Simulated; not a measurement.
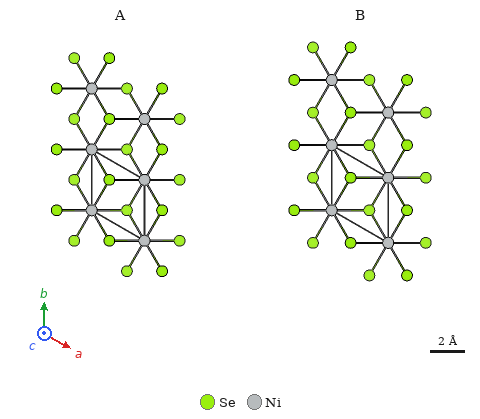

Two geometries of solid NiSe (a generated structure, set up in P6_3/mmc) (coarse preliminary run), drawn at one scale. One is the start of a relaxation, the other its converged end. The picture is a ball-and-stick view of the cell of the calculation, repeated 1 × 2 × 1 with one cell outlined, seen along the c axis.

The calculation used DFT PBEsol, scalar-relativistic, plane waves, PAW. Settings: plane-wave cutoff 420 eV; k-point mesh 6 × 6 × 4; occupations gaussian; smearing width 0.1 eV; no spin polarisation; cell and atoms relaxed; force threshold 0.05 eV/Å; at most 60 steps.

### Which geometry has the lower energy?

Structure A is the relaxed one. Case: Pt → Ni, Te → Se on all its sites, cell and atoms relaxed. Over 3 accepted moves (4 points after the start) the energy falls by 122 meV per atom. All forces vanish by symmetry, so only the cell relaxes. Pressure: −13.80 GPa at the start and 0.10 GPa at the end. The SCF was repeated once at an unchanged geometry on a basis and grid sized afresh for the cell, which shifted the energy by 0.6 meV per atom at most. No atom moves by more than 0.005 Å relative to the cell. Cell: a = b 3.907 → 3.651 Å (−6.6 %), c 5.127 → 5.092 Å (−0.7 %). Volume −13.3 %. Among the contacts that change: Ni–Se 2.595 → 2.463 Å. Among the angles between lasting bonds that change: Ni–Se–Ni 59.2° → 62.3°, Se–Ni–Se 97.7° → 95.7°, Se–Ni–Se 82.3° → 84.3°. The space group stays P6_3/mmc (No. 194). Cost: 31 s on 1 thread of Arm Neoverse N1 (shared host), peak memory 0.37 GiB.

Limits of the set-up: an element that often carries a moment was run without spin polarisation.
